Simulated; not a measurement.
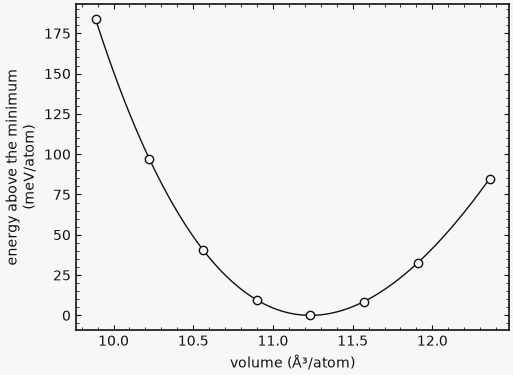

The picture above shows the energy above the minimum against volume for WO₂, space group P4_2/mnm (No. 136).

Starting cell:
```xyz
6
Lattice="4.9967 0.0000 0.0000 0.0000 4.9967 0.0000 0.0000 0.0000 2.7000" Properties=species:S:1:pos:R:3 pbc="T T T"
W     0.0000    0.0000    0.0000
W     2.4983    2.4983    1.3500
O     1.4013    1.4013    0.0000
O     1.0970    3.8996    1.3500
O     3.5954    3.5954    0.0000
O     3.8996    1.0970    1.3500
```

Method: third-order Birch-Murnaghan fit to density functional energies at scaled volumes of the given relaxed cell, shape and atoms relaxed at each volume (as far as symmetry leaves them free); energies count from the fitted minimum; plane waves with PAW datasets, Γ-centred k mesh. Level: PBE, no spin polarisation.

| setting | value |
| --- | --- |
| wave cutoff | 420 eV |
| k mesh | 8×8×14 |
| occupations | Gaussian |
| smearing width | 0.1 eV |

From this curve and the settings, what does the calculation give for the pressure at the same points?

The pressure falls from 49.15 GPa at volume 9.887 Å³/atom to −22.04 GPa at 12.359 Å³/atom, and changes sign near 11.23 Å³/atom.

| volume (Å³/atom) | pressure (GPa) |
| --- | --- |
| 9.887 | 49.15 |
| 10.224 | 33.65 |
| 10.561 | 20.53 |
| 10.898 | 9.41 |
| 11.235 | 0.00 |
| 11.572 | −7.97 |
| 11.909 | −14.70 |
| 12.359 | −22.04 |

Keep in mind: no spin polarisation, a magnetic state may lie lower.

Wall times with 6 atoms in the input, where recorded: PBE fixed-volume relaxation (7 runs), 50 to 58 s each on one thread (processor not recorded); PBE cell relaxation, 89 s on one thread of Arm Neoverse V1. Launch command of the longest: `dft run input.yaml --threads 1 --pin off --max-ram 2560MiB --backend cpu --events-out ev --progress --plain --runs-dir out`. Each time covers all that its run computed. Some hosts were shared, so the times are rough. The program was a development build.
